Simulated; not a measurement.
Input

```
crystal:
  lattice:
    - [5.0588123925, 0.0, 0.0]
    - [-2.5294061963, 4.3810600449, 0.0]
    - [0.0, 0.0, 2.9145411025]
  atoms:
    - { symbol: Ti, position: [0.6666666667, 0.3333333333, 0.5] }
    - { symbol: Ti, position: [0.3333333333, 0.6666666667, 0.5] }
    - { symbol: Ti, position: [0.0, 0.0, 0.0] }
    - { symbol: O, position: [0.6091379266, 0.6091379266, 0.0] }
    - { symbol: O, position: [0.3908620734, 0.0, 0.0] }
    - { symbol: O, position: [0.0, 0.3908620734, 0.0] }
basis:
  ecutwfc: 520.0
kpoints:
  mp_grid: { grid: [9, 9, 12] }
hamiltonian:
  xc: pbe
  pseudopotentials: { kind: paw, paw: { folder: soft_1 } }
  hubbard: { sites: [{ species: Ti, l: d, u_eff: 4.0 }] }
scf:
  occupations: { method: gaussian, width: 0.1 }
output:
  forces: true
  stress: true
  eigenvalues: true
  write_density: true
  write_potential: true
  elf: true
  volumetric_format: npy
relax:
  adjacent_minimum: "off"
  f_tol: 0.005
  max_steps: 80
  cell: { stress_tol: 0.05 }
```

Run with:

```sh
dft run input.yaml --threads 4 --pin off --max-ram 8192MiB --backend cpu --events-out ev --progress --plain --runs-dir out
```

Below, planes, directions and counts refer to the conventional cell (a = 5.06 Å, b = 5.06 Å, c = 2.91 Å, α = 90.00°, β = 90.00°, γ = 120.00°).

The fields are those of the relaxed geometry.

Space group P-62m; a structure from a database of computed crystals, not necessarily the ambient phase; computed without spin polarisation; Hubbard U of 4 eV on Ti d only; PAW files of the earlier set (soft_1).

Method: DFT PBE+U, scalar-relativistic, plane waves, PAW.

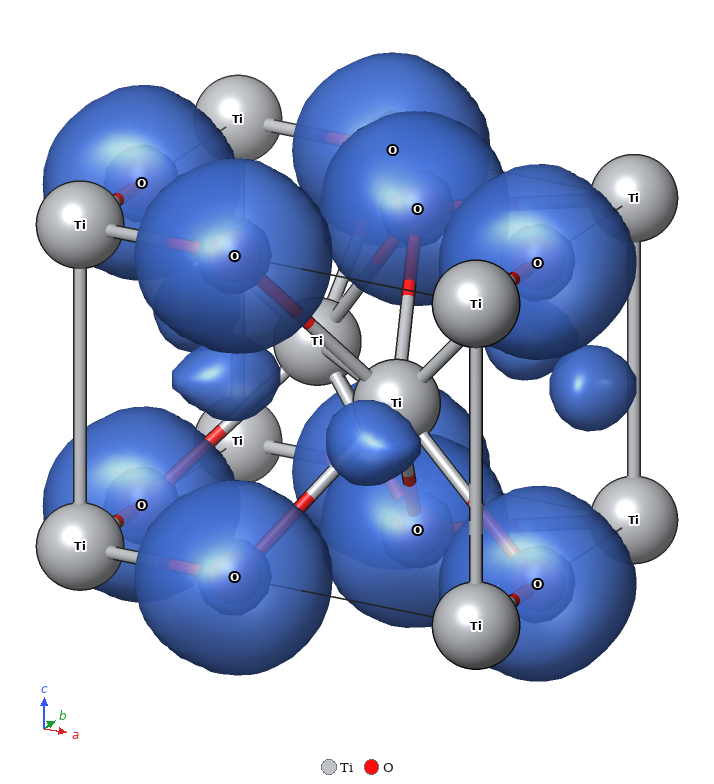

TiO. Isosurface of the electron localisation function at 0.65 (blue), seen slightly off an axis. Only the valence region is drawn (cores and ρ < 0.01 e/Å³ removed). Sticks mark near contacts.

In a PAW calculation such maps are meaningful between the atoms, not at the nuclei.

Q: Identify the bonds, lone pairs and shells in this picture.

A: The surface consists of three regions wrapped around O (the valence shell of each) and three pockets between the atoms, centred on no nucleus (multi-centre or interstitial), counted in one cell of 6 atoms. Any copies at cell faces, edges or corners count once.

Values along the shortest contacts:
Ti–O (1.98 Å): the ELF peaks at about 0.85 in the valence shell of O, 0.6 Å from its nucleus, and is about 0.20 at the midpoint: no shared electron pair shows on this line. Ti–Ti (2.91 Å): the ELF is about 0.15 at the midpoint: no localised pair shows between them.

Q: Does the calculation give a band gap?

A: It has no gap at the Fermi level in this calculation; for some compounds with open d or f shells that is a failure of the functional, or of the magnetic order tried, and not a property.

The PBE+U cell relaxation behind this (6 atoms in its input) needed 38 s on 4 threads of Arm Neoverse V1, with a peak memory of 0.64 GiB. The host was shared, so the time is rough. The program was a development build.
